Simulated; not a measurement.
System: InSe, space group R3m (No. 160).

Structure:
```
CELL_PARAMETERS angstrom
2.00000 1.15470 8.44000
-2.00000 1.15470 8.44000
0.00000 -2.30940 8.44000
ATOMIC_POSITIONS crystal
In 0.88860 0.88860 0.88860
In 0.00000 0.00000 0.00000
Se 0.17190 0.17190 0.17190
Se 0.38350 0.38350 0.38350
```

Method: plane-wave DFT, no spin polarisation; energies at scaled volumes of the given cell, shape and fractions fixed, counted from the fit's minimum, third-order Birch-Murnaghan fit. Level: r2SCAN.

| setting | value |
| --- | --- |
| k mesh | 8×8×8 |
| occupations | Fermi–Dirac |
| smearing width | 0.05 eV |
| potentials | built-in PAW |
| wave cutoff | 500 eV |
| density cutoff | 2000 eV |

Describe the result: the energy and pressure against volume. The volume takes the values 27.48, 28.07, 28.65, 29.24, 29.82, 30.41, 30.99 Å³/atom.

A third-order Birch–Murnaghan fit gives V0 = 29.84 Å³/atom, B0 = 51.4 GPa and B′ = 4.6. The energy is 34.93 meV/atom at volume 27.48 Å³/atom and 6.62 meV/atom at 30.99 Å³/atom; the lowest computed point is at volume 29.82 Å³/atom (0.00 meV/atom). The pressure falls from 5.13 GPa at volume 27.48 Å³/atom to −1.78 GPa at 30.99 Å³/atom, and changes sign near 29.84 Å³/atom.

```json
{"volume (Å³/atom)": "27.48", "energy (meV/atom)": "34.93", "pressure (GPa)": "5.13"}
{"volume (Å³/atom)": "28.07", "energy (meV/atom)": "19.00", "pressure (GPa)": "3.63"}
{"volume (Å³/atom)": "28.65", "energy (meV/atom)": "8.22", "pressure (GPa)": "2.30"}
{"volume (Å³/atom)": "29.24", "energy (meV/atom)": "2.04", "pressure (GPa)": "1.10"}
{"volume (Å³/atom)": "29.82", "energy (meV/atom)": "0.00", "pressure (GPa)": "0.03"}
{"volume (Å³/atom)": "30.41", "energy (meV/atom)": "1.66", "pressure (GPa)": "-0.92"}
{"volume (Å³/atom)": "30.99", "energy (meV/atom)": "6.62", "pressure (GPa)": "-1.78"}
```

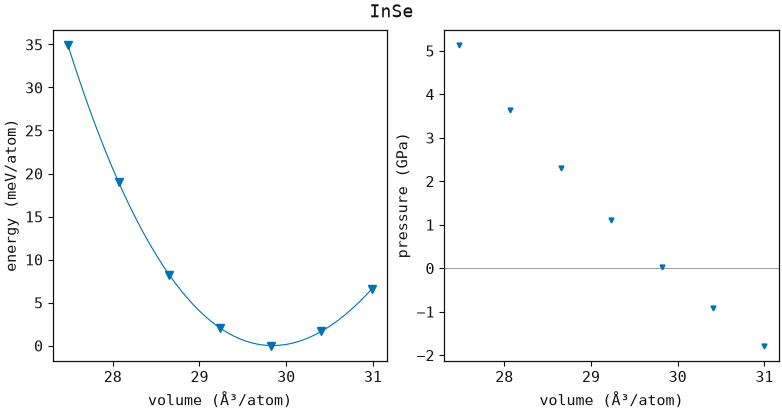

Limits of the calculation: the atomic fractions, and in a volume scan the shape, are frozen while scaling, which makes layered, chain and framework solids too stiff.

Timing: the r2SCAN equation of state behind this (4 atoms in its input) took 3.8 min of wall time on 2 threads of Arm Neoverse V1. The host was shared, so the time is rough. The program was a development build.
